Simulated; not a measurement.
# GaN: a changed input and its effect

System: GaN (P1, 4 atoms in the cell).
Method of run 1: DFT r2SCAN, scalar-relativistic, plane waves, PAW, no spin polarisation.

The structure derives from an entry of the Crystallography Open Database. Text and figures count atoms from 1; the logs count them from 0 in places.

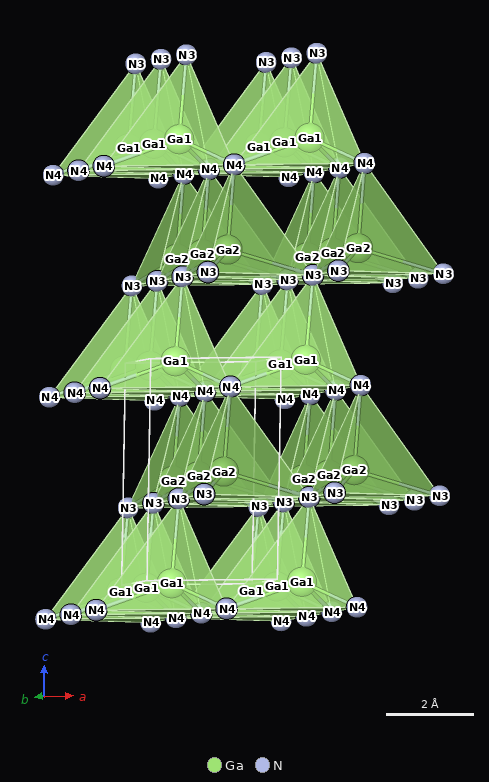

Fig. 1: The structure (polyhedral view of the cell of the calculation, repeated 2 × 3 × 2, seen at an oblique angle; polyhedra are completed across the faces of the cell; atoms are numbered from 1 in the order of the input). An atom can appear more than once, as a periodic image.

## Input, run 1
```yaml
crystal:
  lattice:
    - [3.1716466267, 0.009940113, 0.0284905139]
    - [-1.5772149231, 2.7558590239, -0.016254647]
    - [0.0463960899, -0.003778459, 5.1066953093]
  atoms:
    - { symbol: Ga, position: [0.3156388819, 0.6531822321, 0.9995294661] }
    - { symbol: Ga, position: [0.636692595, 0.3168610788, 0.4934262695] }
    - { symbol: "N", position: [0.3660659041, 0.6848236194, 0.3808419576] }
    - { symbol: "N", position: [0.681602619, 0.3451330698, 0.8762023069] }
basis:
  ecutwfc: 500
kpoints:
  mp_grid: { grid: [12, 12, 6] }
hamiltonian:
  xc: r2scan
scf:
  occupations: { method: gaussian, width: 0.05 }
output:
  forces: true
  stress: true
  eigenvalues: true
```

Launched with:
```bash
dft run input.yaml --threads 2 --pin off --max-ram 5120MiB --backend cpu --events-out ev --progress --plain --runs-dir out
```

Hardware: 2 threads of Oxide Virtual Turin-like (Zen 5), 32 GiB of memory available, shared host.

## Output, shortened to warnings, some set-up lines, iterations and results (run 1)
```
Basis set: ecut = 500 eV, 1111 PW (Γ), exchange–correlation on 96×96×160 points (64 copies of the dense FFT grid, shifted against one another)
Symmetry: 1 space group operations
k-points: 436 of 864 (time reversal used)
Initial density: superposition of atomic densities (neutral atoms: chi_scale 0, normalization atom), corrected by the library's trained network
[...]
SCF iter   1: F=—  HF=-8352.443135 eV  |F-HF|=—  |Δ(HF+E_count)|=         —  Δρ=1.27e-2  dr2=2.74e-2  dr2_τ=2.08e-1  ethr=1.77e-3  ⟨swp⟩=5.0  Hψ=38952  notcnv=0
SCF iter   2: F=—  HF=-8352.509402 eV  |F-HF|=—  |Δ(HF+E_count)|=   6.63e-2  Δρ=5.98e-3  dr2=9.77e-3  dr2_τ=3.11e-4  ethr=7.62e-5  ⟨swp⟩=2.0  Hψ=22672  notcnv=0
SCF iter   3: F=—  HF=-8352.508774 eV  |F-HF|=—  |Δ(HF+E_count)|=   6.27e-4  Δρ=3.73e-3  dr2=2.67e-3  dr2_τ=9.37e-5  ethr=2.71e-5  ⟨swp⟩=2.3  Hψ=16826  notcnv=0
SCF iter   4: F=—  HF=-8352.508760 eV  |F-HF|=—  |Δ(HF+E_count)|=   1.47e-5  Δρ=3.18e-4  dr2=2.41e-5  dr2_τ=8.71e-6  ethr=7.41e-6  ⟨swp⟩=2.0  Hψ=17440  notcnv=0
SCF iter   5: F=—  HF=-8352.508783 eV  |F-HF|=—  |Δ(HF+E_count)|=   2.30e-5  Δρ=1.31e-4  dr2=4.10e-6  dr2_τ=4.10e-7  ethr=6.69e-8  ⟨swp⟩=2.1  Hψ=16960  notcnv=0
SCF iter   6: F=—  HF=-8352.508787 eV  |F-HF|=—  |Δ(HF+E_count)|=   4.40e-6  Δρ=3.07e-5  dr2=4.24e-7  dr2_τ=1.60e-8  ethr=1.14e-8  ⟨swp⟩=2.7  Hψ=17440  notcnv=0
SCF iter   7: F=—  HF=-8352.508787 eV  |F-HF|=—  |Δ(HF+E_count)|=   3.33e-8  Δρ=1.07e-5  dr2=3.16e-8  dr2_τ=1.03e-9  ethr=2.78e-10  ⟨swp⟩=5.9  Hψ=46018  notcnv=0
SCF iter   8: F=-8352.508787 eV  HF=-8352.508787 eV  |F-HF|=7.93e-9  |Δ(HF+E_count)|=   2.58e-8  Δρ=6.09e-6  dr2=1.61e-8  dr2_τ=8.15e-10  ethr=8.79e-11  ⟨swp⟩=4.1  Hψ=35374  …
SCF 1 converged in 8 iterations: F = -8352.508787 eV  dr2 = 1.61e-8
SCF converged after 8 iterations
Free energy (F): -8352.508787 eV
Harris-Foulkes:  -8352.508787 eV  (|F-HF|=7.93e-9)
Internal energy: -8352.508787 eV  (E = F + TS)
E sigma→0 (E₀):  -8352.508787 eV
Fermi energy:    11.076754 eV
--- Per-component energies (eV) ---
  E_band       = -21.946187
  E_kinetic    = 496.251724
  E_local      = -3882.423316  (includes V_loc(G=0)·N_el)
  E_nonlocal   = 953.011296
  E_hartree    = 1793.873131
  E_xc         = -244.258316
  E_vxc        = -288.233530  (∫ρ·V_xc dr)
  E_paw        = -4274.359137  (= ΣΔE_a)
  E_vpaw       = -904.017678  (= ΣTr[D̂ρ^β])
  E_aug_tail   = -0.000045  (compensation charges beyond the density's cutoff)
  E_vtau       = 15.717742  (kinetic-family band-sum trace: ∫τ·v_τ [+ j·A + Jᵃ·Aᵃ] dr)
  E_ewald      = -3193.238854
  E_core_change = -1.365269  (= ΣΔE_core)
  E_smearing   = -0.000000  (= −TS)
  E_closure    = 0.000000  (closes the sum)
  Σ components = -8352.508787   (vs F -8352.508787, Δ=0.00e0)
--- Forces (eV/Å), atoms counted from 1 ---
  atom   1  Ga     0.90543116     0.94863289    -0.06523979
  atom   2  Ga     1.47268831     1.15387617     0.95990735
  atom   3  N     -1.49483167    -1.15930916    -0.82244112
  atom   4  N     -0.88326655    -0.94318494    -0.07222563
  max |Σ_I F_I| component: 2.13e-5 eV/Å
--- Stress (GPa, compression-positive) ---
        4.911786      -3.427031       1.475971
       -3.427034       5.851274       3.060050
        1.475974       3.060047       5.124316
  P = ⅓ Tr σ = 5.2958 GPa (52.958 kbar)
```

The input of run 2 differs as follows (lines with − go, lines with + come):
```diff
-    - [3.1716466267, 0.009940113, 0.0284905139]
-    - [-1.5772149231, 2.7558590239, -0.016254647]
-    - [0.0463960899, -0.003778459, 5.1066953093]
+    - [3.178973029, -0.0052254494, -0.0329191858]
+    - [-1.5940118865, 2.7920874749, 0.0255019252]
+    - [-0.0536080714, 0.0170032105, 5.1629832504]
-    - { symbol: Ga, position: [0.3156388819, 0.6531822321, 0.9995294661] }
-    - { symbol: Ga, position: [0.636692595, 0.3168610788, 0.4934262695] }
-    - { symbol: "N", position: [0.3660659041, 0.6848236194, 0.3808419576] }
-    - { symbol: "N", position: [0.681602619, 0.3451330698, 0.8762023069] }
+    - { symbol: Ga, position: [0.3321354712, 0.6668066213, 0.997480314] }
+    - { symbol: Ga, position: [0.663887414, 0.3401401018, 0.4944704693] }
+    - { symbol: "N", position: [0.3242576795, 0.6628306934, 0.3783878645] }
+    - { symbol: "N", position: [0.6797194352, 0.3302225835, 0.8796613522] }
```

What does this change do to the results?

With the same functional and potentials, run 2 lies 51.2 meV per atom lower. The gap on the mesh goes from 2.32 to 2.25 eV. The pressure goes from 5.30 to −0.78 GPa. The largest force goes from 2.103 to 0.975 eV/Å. The volume per atom goes from 11.18 to 11.44 Å³. The SCF takes 7 iterations against 8. The plane waves at Γ go from 1111 to 1141.

## Output, shortened to warnings, some set-up lines, iterations and results (run 2)
```
Basis set: ecut = 500 eV, 1141 PW (Γ), exchange–correlation on 96×96×160 points (64 copies of the dense FFT grid, shifted against one another)
Symmetry: 1 space group operations
k-points: 436 of 864 (time reversal used)
Initial density: superposition of atomic densities (neutral atoms: chi_scale 0, normalization atom), corrected by the library's trained network
[...]
SCF iter   1: F=—  HF=-8352.652378 eV  |F-HF|=—  |Δ(HF+E_count)|=         —  Δρ=1.25e-2  dr2=2.70e-2  dr2_τ=1.89e-1  ethr=1.77e-3  ⟨swp⟩=5.0  Hψ=38692  notcnv=0
SCF iter   2: F=—  HF=-8352.714283 eV  |F-HF|=—  |Δ(HF+E_count)|=   6.19e-2  Δρ=5.86e-3  dr2=9.56e-3  dr2_τ=3.08e-4  ethr=7.49e-5  ⟨swp⟩=2.0  Hψ=22672  notcnv=0
SCF iter   3: F=—  HF=-8352.713736 eV  |F-HF|=—  |Δ(HF+E_count)|=   5.46e-4  Δρ=3.68e-3  dr2=2.64e-3  dr2_τ=9.04e-5  ethr=2.66e-5  ⟨swp⟩=2.3  Hψ=16789  notcnv=0
SCF iter   4: F=—  HF=-8352.713745 eV  |F-HF|=—  |Δ(HF+E_count)|=   8.61e-6  Δρ=2.99e-4  dr2=2.20e-5  dr2_τ=8.70e-6  ethr=7.34e-6  ⟨swp⟩=2.0  Hψ=16901  notcnv=0
SCF iter   5: F=—  HF=-8352.713769 eV  |F-HF|=—  |Δ(HF+E_count)|=   2.37e-5  Δρ=1.31e-4  dr2=4.09e-6  dr2_τ=4.47e-7  ethr=6.11e-8  ⟨swp⟩=2.1  Hψ=16684  notcnv=0
SCF iter   6: F=—  HF=-8352.713773 eV  |F-HF|=—  |Δ(HF+E_count)|=   4.55e-6  Δρ=3.57e-5  dr2=6.21e-7  dr2_τ=3.25e-8  ethr=1.14e-8  ⟨swp⟩=2.7  Hψ=17440  notcnv=0
SCF iter   7: F=-8352.713773 eV  HF=-8352.713773 eV  |F-HF|=9.80e-8  |Δ(HF+E_count)|=   1.77e-8  Δρ=1.41e-5  dr2=8.48e-8  dr2_τ=9.21e-9  ethr=2.78e-10  ⟨swp⟩=6.0  Hψ=46067  …
SCF 1 converged in 7 iterations: F = -8352.713773 eV  dr2 = 8.48e-8
SCF converged after 7 iterations
Free energy (F): -8352.713773 eV
Harris-Foulkes:  -8352.713773 eV  (|F-HF|=9.80e-8)
Internal energy: -8352.713773 eV  (E = F + TS)
E sigma→0 (E₀):  -8352.713773 eV
Fermi energy:    10.580032 eV
--- Per-component energies (eV) ---
  E_band       = -32.902762
  E_kinetic    = 493.936337
  E_local      = -3916.522338  (includes V_loc(G=0)·N_el)
  E_nonlocal   = 952.969932
  E_hartree    = 1806.522029
  E_xc         = -243.372015
  E_vxc        = -287.018525  (∫ρ·V_xc dr)
  E_paw        = -4274.795544  (= ΣΔE_a)
  E_vpaw       = -904.988241  (= ΣTr[D̂ρ^β])
  E_aug_tail   = -0.000040  (compensation charges beyond the density's cutoff)
  E_vtau       = 15.672964  (kinetic-family band-sum trace: ∫τ·v_τ [+ j·A + Jᵃ·Aᵃ] dr)
  E_ewald      = -3170.086866
  E_core_change = -1.365269  (= ΣΔE_core)
  E_smearing   = -0.000000  (= −TS)
  E_closure    = -0.000000  (closes the sum)
  Σ components = -8352.713773   (vs F -8352.713773, Δ=0.00e0)
--- Forces (eV/Å), atoms counted from 1 ---
  atom   1  Ga     0.71985426     0.06095456     0.11192920
  atom   2  Ga     0.14593718    -0.51976805     0.50927456
  atom   3  N      0.01840067     0.51398958    -0.21439182
  atom   4  N     -0.88416036    -0.05517832    -0.40684738
  max |Σ_I F_I| component: 3.54e-5 eV/Å
--- Stress (GPa, compression-positive) ---
        2.044167       2.419592       3.167548
        2.419593      -3.581830      -1.102762
        3.167549      -1.102763      -0.799719
  P = ⅓ Tr σ = -0.7791 GPa (-7.791 kbar)
```

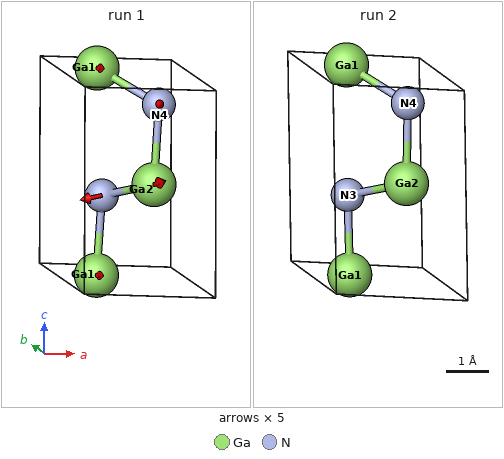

Fig. 2: The two input geometries at one scale (ball-and-stick view of the cell of the calculation, seen slightly off an axis). The red arrows on the first give the shifts of the atoms relative to the cell, with their mean removed, magnified 5 times. N3 moves most relative to the cell: 0.12 Å. Largest moves by element: N 0.12 Å, Ga 0.08 Å. (The mean shift of all atoms is removed.) The volume changes by +2.4 %, with a 3.172 → 3.179 Å (+0.2 %), b 3.175 → 3.215 Å (+1.3 %), c 5.107 → 5.163 Å (+1.1 %), α 90.6° → 89.1°, β 89.0° → 91.2°, γ 119.6° → 119.8°. Among the contacts that change: Ga2–N3 2.084 → 1.926 Å, Ga1–N4 2.013 → 1.945 Å, Ga2–N4 1.960 → 1.989 Å, Ga1–N3 1.954 → 1.967 Å.

## The two runs side by side

| quantity | run 1 | run 2 |
| --- | --- | --- |
| outcome | converged | converged |
| free energy per atom (eV) | −2088.1272 | −2088.1784 |
| gap on the mesh (eV) | 2.32 | 2.25 |
| pressure (GPa) | 5.30 | −0.78 |
| volume per atom (Å³) | 11.18 | 11.44 |
| largest force (eV/Å) | 2.103 | 0.975 |
| SCF iterations | 8 | 7 |
| irreducible k-points | 436 | 436 |
| plane waves at Γ | 1111 | 1141 |
| wall time (shared host) | 42 s | 49 s |

For run 1: The cell is under a pressure of 5.3 GPa at this level, so it is not at its volume of zero pressure.
